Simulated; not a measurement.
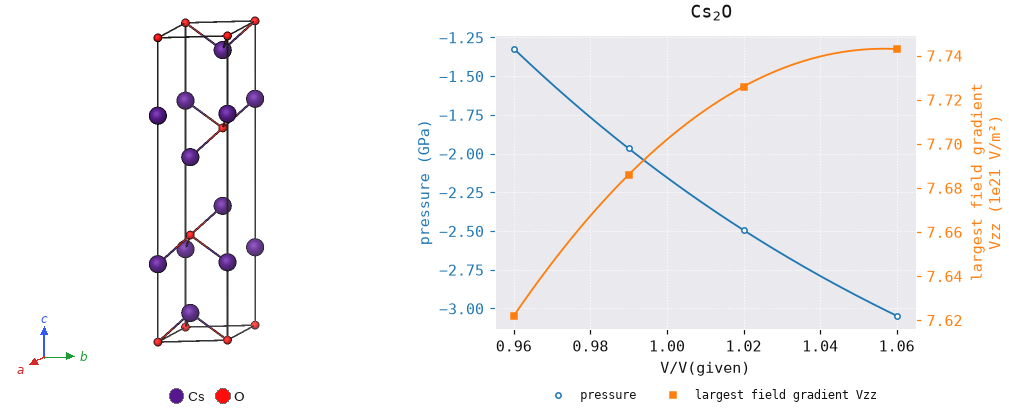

Figure. Pressure and largest field gradient Vzz against V/V(given) for Cs₂O, space group R-3m (No. 166). The conventional cell is drawn beside the plot.

V(given) is 33.10 Å³/atom.

The pressure falls from −1.323 GPa at V/V(given) 0.96 to −3.047 GPa at 1.06. The largest field gradient Vzz rises from 7.622 1e21 V/m² at V/V(given) 0.96 to 7.743 1e21 V/m² at 1.06.

How it was computed, with an electronic-structure code: periodic Kohn-Sham DFT of a crystal at fixed atoms, scaled to the stated factor times the given cell; pressure positive in compression. Level: LDA.

```csv
setting,value
method,all-electron PAW
relativity,scalar
k mesh,8×8×8
occupations,Fermi–Dirac
smearing width,0.03 eV
nucleus,Gaussian
```

Cell as given: a = 6.790 Å, b = 6.790 Å, c = 6.790 Å, α = 36.53°, β = 36.53°, γ = 36.53°; 3 atoms.

Limits of the calculation: field gradient without spin-orbit coupling on heavy atoms; no spin-orbit coupling on heavy atoms; the volumes run don't bracket the minimum of the energy, so any equilibrium value is extrapolated; the atomic fractions, and in a volume scan the shape, are frozen while scaling, which makes layered, chain and framework solids too stiff.

Input of one of the runs behind the figure:
```
crystal:
  lattice:
    - [2.1420922283, 1.2367375246, 6.3719217515]
    - [-2.1420922283, 1.2367375246, 6.3719217515]
    - [0.0, -2.4734750493, 6.3719217515]
  atoms:
    - { symbol: Cs, position: [0.256, 0.256, 0.256] }
    - { symbol: Cs, position: [0.744, 0.744, 0.744] }
    - { symbol: O, position: [0.0, 0.0, 0.0] }
kpoints:
  mp_grid: { grid: [8, 8, 8] }
scf:
  occupations: { method: fermi_dirac, width: 0.03 }
hamiltonian:
  xc: lda
  pseudopotentials: { kind: all_electron, datasets: crystal }
output:
  forces: true
  stress: true
  eigenvalues: true
  efg: { contact_densities: true }
```

Launched with:
```bash
dft run input.yaml --threads 1 --pin off --max-ram 4096MiB --backend cpu --events-out ev --progress --plain --runs-dir out
```

Timing: 4 timed runs behind this (inputs of 3 atoms) took 13 to 14 s of wall time each, on one thread of Arm Neoverse V2. The hosts were shared with other jobs. The program was a development build.
